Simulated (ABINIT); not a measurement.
**Electronic-structure run of AlRu (part 1 of 4)**

AlRu (Pm-3m, 2 atoms in the cell), computed with Kohn-Sham DFT of a periodic cell, PBEsol, PseudoDojo NC SR PBEsol v0.4.1 standard, no spin polarisation (ABINIT 10.8.3).

The structure derives from an entry of the Crystallography Open Database.

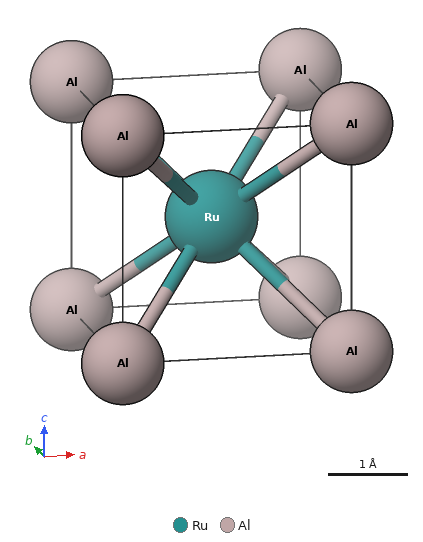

Fig. 1: The structure as given in the input (ball-and-stick view of the cell of the calculation, seen slightly off an axis). An atom can appear more than once, as a periodic image.

The input
```
# Datasets: ground state, then fixed potential
ndtset 2

# Pseudopotentials
pp_dirpath "./"
pseudos "Ru.upf, Al.upf"

# Structure
acell 3*1.0 Angstrom
rprim
     2.9916000000     0.0000000000     0.0000000000
     0.0000000000     2.9916000000     0.0000000000
     0.0000000000     0.0000000000     2.9916000000
ntypat 2
znucl 44 13
natom 2
typat 1 2
xcart
     1.4958000000     1.4958000000     1.4958000000
     0.0000000000     0.0000000000     0.0000000000 Angstrom

# Plane-wave basis
ecut 42.0

# Exchange and correlation
ixc -116133

# Bands and occupations
occopt 3
tsmear 0.05 eV

# SCF cycle
nstep 100

# Output
iomode 3
prtwf 0
prteig 0
prtebands 0
prtden1 1

# Dataset 1
kptopt1 1
ngkpt1 9 9 9
nshiftk1 1
shiftk1 0.0 0.0 0.0
nband1 14
tolvrs1 1.0e-10

# Dataset 2: bands along G-X-M-G-R-X
iscf2 -2
getden2 1
nband2 20
nbdbuf2 4
tolwfr2 1.0e-11
kptopt2 -5
ndivsm2 6
prteig2 1
prtvol2 -3
kptbounds2
     0.0000000000     0.0000000000     0.0000000000
     0.0000000000     0.5000000000     0.0000000000
     0.5000000000     0.5000000000     0.0000000000
     0.0000000000     0.0000000000     0.0000000000
     0.5000000000     0.5000000000     0.5000000000
     0.0000000000     0.5000000000     0.0000000000
```

Launch command:
```bash
abinit run.abi > log 2>&1
```

The program's output
```
.Version 10.8.3 of ABINIT
 DATASET    1 : space group Pm -3 m (#221); Bravais cP (primitive cubic)
================================================================================
 Values of the parameters that define the memory need for DATASET  1.
     intxc =       0    ionmov =       0      iscf =       7    lmnmax =       6
     lnmax =       6     mgfft =      36  mpssoang =       3    mqgrid =    3001
     natom =       2  nloc_mem =       1    nspden =       1   nspinor =       1
    nsppol =       1      nsym =      48    n1xccc =    2501    ntypat =       2
    occopt =       3   xclevel =       2
       mpw =        2370          nfft =       46656          nkpt =          35
================================================================================
================================================================================

 DATASET    2 : space group Pm -3 m (#221); Bravais cP (primitive cubic)
================================================================================
 Values of the parameters that define the memory need for DATASET  2.
     intxc =       0    ionmov =       0      iscf =      -2    lmnmax =       6
     lnmax =       6     mgfft =      36  mpssoang =       3    mqgrid =    3001
     natom =       2  nloc_mem =       1    nspden =       1   nspinor =       1
    nsppol =       1      nsym =      48    n1xccc =    2501    ntypat =       2
    occopt =       3   xclevel =       2
       mpw =        2360          nfft =       46656          nkpt =          39
================================================================================
================================================================================

--------------------------------------------------------------------------------
------------- Echo of variables that govern the present computation ------------
--------------------------------------------------------------------------------
 -outvars: echo values of preprocessed input variables --------
            acell      1.8897261259E+00  1.8897261259E+00  1.8897261259E+00 Bohr
              amu      1.01070000E+02  2.69815390E+01
             ecut      4.20000000E+01 Hartree
           getden1          0
           getden2          1
             iscf1          7
             iscf2         -2
              ixc     -116133
           jdtset        1    2
           kptopt1          1
           kptopt2         -5
         kptrlatt        9    0    0      0    9    0      0    0    9
          kptrlen1     5.08797421E+01
          kptrlen2     3.00000000E+01
            natom           2
            nband1         14
            nband2         20
           nbdbuf1          0
           nbdbuf2          4
           ndtset           2
           ndivsm1          0
           ndivsm2          6
            ngfft          36      36      36
             nkpt1         35
             nkpt2         39
            nstep         100
             nsym          48
           ntypat           2
           occopt           3
        prtebands           0
           prteig1          0
           prteig2          1
           prtvol1          0
           prtvol2         -3
            prtwf           0
            rprim      2.9916000000E+00  0.0000000000E+00  0.0000000000E+00
                       0.0000000000E+00  2.9916000000E+00  0.0000000000E+00
                       0.0000000000E+00  0.0000000000E+00  2.9916000000E+00
           shiftk1     0.00000000E+00  0.00000000E+00  0.00000000E+00
           shiftk2     5.00000000E-01  5.00000000E-01  5.00000000E-01
          spgroup         221
           tolvrs1     1.00000000E-10
           tolvrs2     0.00000000E+00
           tolwfr1     0.00000000E+00
           tolwfr2     1.00000000E-11
           tsmear      1.83746611E-03 Hartree
            typat      1  2
           xangst      1.4958000000E+00  1.4958000000E+00  1.4958000000E+00
                       0.0000000000E+00  0.0000000000E+00  0.0000000000E+00
            xcart      2.8266523391E+00  2.8266523391E+00  2.8266523391E+00
                       0.0000000000E+00  0.0000000000E+00  0.0000000000E+00
             xred      5.0000000000E-01  5.0000000000E-01  5.0000000000E-01
                       0.0000000000E+00  0.0000000000E+00  0.0000000000E+00
            znucl       44.00000   13.00000

================================================================================

 chkinp: Checking input parameters for consistency, jdtset=   1.

 chkinp: Checking input parameters for consistency, jdtset=   2.

================================================================================
== DATASET  1 ==================================================================

--- !DatasetInfo
iteration_state: {dtset: 1, }
dimensions: {natom: 2, nkpt: 35, mband: 14, nsppol: 1, nspinor: 1, nspden: 1, mpw: 2370, }
cutoff_energies: {ecut:  42.0, pawecutdg:  -1.0, }
electrons: {nelect:   1.90000000E+01, charge:   0.00000000E+00, occopt:   3.00000000E+00, tsmear:   1.83746611E-03, }
meta: {optdriver: 0, ionmov: 0, optcell: 0, iscf: 7, paral_kgb: 0, }
...

 Real(R)+Recip(G) space primitive vectors, cartesian coordinates (Bohr,Bohr^-1):
 R(1)=  5.6533047  0.0000000  0.0000000  G(1)=  0.1768877  0.0000000  0.0000000
 R(2)=  0.0000000  5.6533047  0.0000000  G(2)=  0.0000000  0.1768877  0.0000000
 R(3)=  0.0000000  0.0000000  5.6533047  G(3)=  0.0000000  0.0000000  0.1768877
 Unit cell volume ucvol=  1.8067879E+02 bohr^3
 Angles (23,13,12)=  9.00000000E+01  9.00000000E+01  9.00000000E+01 degrees

 getcut: wavevector=  0.0000  0.0000  0.0000  ngfft=  36  36  36
         ecut(hartree)=     42.000   => boxcut(ratio)=   2.18278

--- Pseudopotential description ------------------------------------------------
- pspini: atom type   1  psp file is ./Ru.upf
12 -116133 2 -1 1584                          pspcod,pspxc,lmax,lloc,mmax
     nproj     2     2     2

- pspini: atom type   2  psp file is ./Al.upf
12 -116133 2 -1 1876                          pspcod,pspxc,lmax,lloc,mmax
     nproj     2     2     2

   3.97650626E+02                                ecore*ucvol(ha*bohr**3)
--------------------------------------------------------------------------------

================================================================================

--- !BeginCycle
iteration_state: {dtset: 1, }
solver: {iscf: 7, nstep: 100, nline: 4, wfoptalg: 0, }
tolerances: {tolvrs: 1.00E-10, }
...

     iter   Etot(hartree)      deltaE(h)  residm     vres2
 ETOT  1  -103.20378161594    -1.032E+02 1.981E-01 3.905E+02
 ETOT  2  -103.10319164056     1.006E-01 7.615E-02 1.398E+03
 ETOT  3  -103.39045739011    -2.873E-01 1.043E-02 2.428E+00
 ETOT  4  -103.39081429829    -3.569E-04 3.760E-03 6.447E-02
 ETOT  5  -103.39082732456    -1.303E-05 2.307E-03 1.611E-03
 ETOT  6  -103.39082751210    -1.875E-07 1.680E-03 5.231E-05
 ETOT  7  -103.39082752294    -1.084E-08 1.103E-03 3.320E-08
 ETOT  8  -103.39082752295    -1.054E-11 7.884E-04 7.073E-10
 ETOT  9  -103.39082752295    -5.542E-13 5.322E-04 3.303E-11

 At SCF step    9       vres2   =  3.30E-11 < tolvrs=  1.00E-10 =>converged.

 Cartesian components of stress tensor (hartree/bohr^3)
  sigma(1 1)=  1.10310241E-04  sigma(3 2)=  0.00000000E+00
  sigma(2 2)=  1.10310241E-04  sigma(3 1)=  0.00000000E+00
  sigma(3 3)=  1.10310241E-04  sigma(2 1)=  0.00000000E+00

--- !ResultsGS
iteration_state: {dtset: 1, }
comment   : Summary of ground state results
lattice_vectors:
- [  5.6533047,   0.0000000,   0.0000000, ]
- [  0.0000000,   5.6533047,   0.0000000, ]
- [  0.0000000,   0.0000000,   5.6533047, ]
lattice_lengths: [   5.65330,    5.65330,    5.65330, ]
lattice_angles: [ 90.000,  90.000,  90.000, ] # degrees, (23, 13, 12)
lattice_volume:   1.8067879E+02
convergence: {deltae: -5.542E-13, res2:  3.303E-11, residm:  5.322E-04, diffor: null, }
etotal    :  -1.03390828E+02
entropy   :   0.00000000E+00
fermie    :   4.71872410E-01
cartesian_stress_tensor: # hartree/bohr^3
- [  1.10310241E-04,   0.00000000E+00,   0.00000000E+00, ]
- [  0.00000000E+00,   1.10310241E-04,   0.00000000E+00, ]
- [  0.00000000E+00,   0.00000000E+00,   1.10310241E-04, ]
pressure_GPa:  -3.2454E+00
xred      :
- [  5.0000E-01,   5.0000E-01,   5.0000E-01, Ru]
- [  0.0000E+00,   0.0000E+00,   0.0000E+00, Al]
cartesian_forces: # hartree/bohr
- [ -0.00000000E+00,  -0.00000000E+00,  -0.00000000E+00, ]
- [ -0.00000000E+00,  -0.00000000E+00,  -0.00000000E+00, ]
force_length_stats: {min:   0.00000000E+00, max:   0.00000000E+00, mean:   0.00000000E+00, }
...

 Integrated electronic density in atomic spheres:
 ------------------------------------------------
 Atom  Sphere_radius  Integrated_density
    1        2.00000         12.98508457
    2        2.00000          0.99534920
================================================================================

 ----iterations are completed or convergence reached----

 Mean square residual over all n,k,spin=   19.132E-07; max=  53.217E-05
 reduced coordinates (array xred) for    2 atoms
       0.500000000000      0.500000000000      0.500000000000
       0.000000000000      0.000000000000      0.000000000000
 rms dE/dt=  0.0000E+00; max dE/dt=  0.0000E+00; dE/dt below (all hartree)
    1       0.000000000000      0.000000000000      0.000000000000
    2       0.000000000000      0.000000000000      0.000000000000

 cartesian coordinates (angstrom) at end:
    1      1.49580000000000     1.49580000000000     1.49580000000000
    2      0.00000000000000     0.00000000000000     0.00000000000000

 cartesian forces (hartree/bohr) at end:
    1     -0.00000000000000    -0.00000000000000    -0.00000000000000
    2     -0.00000000000000    -0.00000000000000    -0.00000000000000
 frms,max,avg= 0.0000000E+00 0.0000000E+00   0.000E+00  0.000E+00  0.000E+00 h/b

 cartesian forces (eV/Angstrom) at end:
    1     -0.00000000000000    -0.00000000000000    -0.00000000000000
    2     -0.00000000000000    -0.00000000000000    -0.00000000000000
 frms,max,avg= 0.0000000E+00 0.0000000E+00   0.000E+00  0.000E+00  0.000E+00 e/A
 length scales=  1.889726125908  1.889726125908  1.889726125908 bohr
              =  1.000000000000  1.000000000000  1.000000000000 angstroms
 Fermi (or HOMO) energy (hartree) =   0.47187   Average Vxc (hartree)=  -0.46721
 Eigenvalues (hartree) for nkpt=  35  k points:
 kpt#   1, nband= 14, wtk=  0.00137, kpt=  0.0000  0.0000  0.0000 (reduced coord)
  -2.16268   -1.05906   -1.05906   -1.05906    0.11897    0.34250    0.34250    0.48098
   0.48098    0.48098    0.69804    0.69804    0.69804    0.87892
      occupation numbers for kpt#   1
   2.00000    2.00000    2.00000    2.00000    2.00000    2.00000    2.00000    0.01397
   0.01397    0.01397    0.00000    0.00000    0.00000    0.00000
 prteigrs : prtvol=0 or 1, do not print more k-points.

--- !EnergyTerms
iteration_state     : {dtset: 1, }
comment             : Components of total free energy in Hartree
kinetic             :  3.36922777881751E+01
hartree             :  2.27100166588751E+01
xc                  : -1.81468757811466E+01
Ewald energy        : -7.33084215654998E+01
psp_core            :  2.20087053083614E+00
local_psp           : -7.85425363584045E+01
non_local_psp       :  8.00438861732225E+00
internal            : -1.03390280109842E+02
'-kT*entropy'       : -5.47413107246525E-04
total_energy        : -1.03390827522950E+02
total_energy_eV     : -2.81340774201858E+03
band_energy         : -6.63868263639074E+00
...

 Cartesian components of stress tensor (hartree/bohr^3)
  sigma(1 1)=  1.10310241E-04  sigma(3 2)=  0.00000000E+00
  sigma(2 2)=  1.10310241E-04  sigma(3 1)=  0.00000000E+00
  sigma(3 3)=  1.10310241E-04  sigma(2 1)=  0.00000000E+00

-Cartesian components of stress tensor (GPa)         [Pressure= -3.2454E+00 GPa]
- sigma(1 1)=  3.24543935E+00  sigma(3 2)=  0.00000000E+00
- sigma(2 2)=  3.24543935E+00  sigma(3 1)=  0.00000000E+00
- sigma(3 3)=  3.24543935E+00  sigma(2 1)=  0.00000000E+00

================================================================================
== DATASET  2 ==================================================================

--- !DatasetInfo
iteration_state: {dtset: 2, }
dimensions: {natom: 2, nkpt: 39, mband: 20, nsppol: 1, nspinor: 1, nspden: 1, mpw: 2360, }
cutoff_energies: {ecut:  42.0, pawecutdg:  -1.0, }
electrons: {nelect:   1.90000000E+01, charge:   0.00000000E+00, occopt:   3.00000000E+00, tsmear:   1.83746611E-03, }
meta: {optdriver: 0, ionmov: 0, optcell: 0, iscf: -2, paral_kgb: 0, }
...

 mkfilename : getden/=0, take file _DEN from output of DATASET   1.

 Real(R)+Recip(G) space primitive vectors, cartesian coordinates (Bohr,Bohr^-1):
 R(1)=  5.6533047  0.0000000  0.0000000  G(1)=  0.1768877  0.0000000  0.0000000
 R(2)=  0.0000000  5.6533047  0.0000000  G(2)=  0.0000000  0.1768877  0.0000000
 R(3)=  0.0000000  0.0000000  5.6533047  G(3)=  0.0000000  0.0000000  0.1768877
 Unit cell volume ucvol=  1.8067879E+02 bohr^3
 Angles (23,13,12)=  9.00000000E+01  9.00000000E+01  9.00000000E+01 degrees

 getcut: wavevector=  0.0000  0.0000  0.0000  ngfft=  36  36  36
         ecut(hartree)=     42.000   => boxcut(ratio)=   2.18278
--------------------------------------------------------------------------------
```
